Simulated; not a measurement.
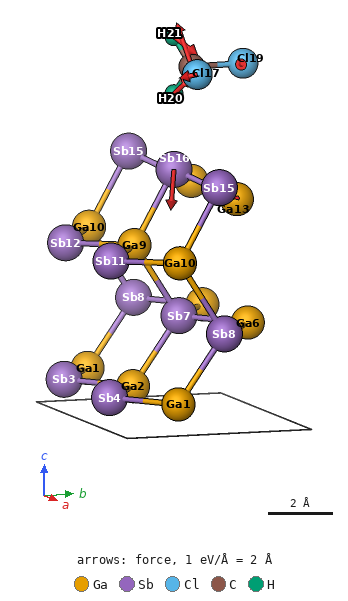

Starting geometry of a slab of composition Ga8Sb8H2CCl2 (cut from the F-43m phase) with the computed forces as red arrows. The picture is a ball-and-stick view of the cell of the calculation, outlined in the plane, without the vacuum (origin shifted), seen slightly off an axis.

Case: 1 CH2Cl2 a cell, flat, over a top Sb site. The slab is the (1 1 0) face of GaSb with CH2Cl2 on it. 8 atoms are held fixed.

The calculation used DFT PBE+D3(BJ), scalar-relativistic, plane waves, PAW. Set-up: plane-wave cutoff 420 eV; k-point mesh 2 × 3 × 1; occupations gaussian; smearing width 0.1 eV; no spin polarisation; dipole correction; atoms relaxed in a fixed cell; force threshold 0.04 eV/Å; at most 100 steps.

Is this structure relaxed? If not, where do the atoms go?

Answer. It isn't relaxed: the largest force vector, on the C atom, is 0.74 eV/Å. The final displacements have little in common with the starting forces (cosine between the two patterns 0.01). After 36 accepted moves (38 points after the start) the energy has fallen by 0.380 eV per cell of the calculation. Largest force component left free by the constraints: 0.69 eV/Å at the start, 0.016 eV/Å at the end. 2 steps only repeated the SCF at the same geometry. The forces were under the threshold at step 6 (counted from 0), but the run went on from there. An H atom moves most: 4.48 Å at 69° to the normal (−c side). By element the largest moves are H 4.48 Å, C 2.95 Å, Cl 2.81 Å, Ga 0.10 Å, Sb 0.04 Å. The cell stays as it was. Among the contacts that change: Cl–Ga 4.516 → 2.882 Å, C–Cl 1.778 → 1.796 Å, C–H 1.109 → 1.092 Å, Ga–Sb 2.644 → 2.656 Å. Bond angles that change, for instance: Cl–C–Cl 109.5° → 112.6°, Cl–C–H 109.5° → 106.8°, H–C–H 109.5° → 112.0°.

Limits of the set-up: the periodic images lie only 6.1 Å apart, so the values are limited by the cell's size.

Cost: the PBE+D3(BJ) relaxation behind this (21 atoms in its input) took 10 min of wall time on 4 threads of Intel Xeon 6975P-C (Granite Rapids), with a peak memory of 3.4 GiB. The command was `dft run input.yaml --threads 4 --pin off --max-ram 10240MiB --backend cpu --events-out ev --progress --plain --runs-dir out`. The host was shared, so the time is rough. The program was a development build.
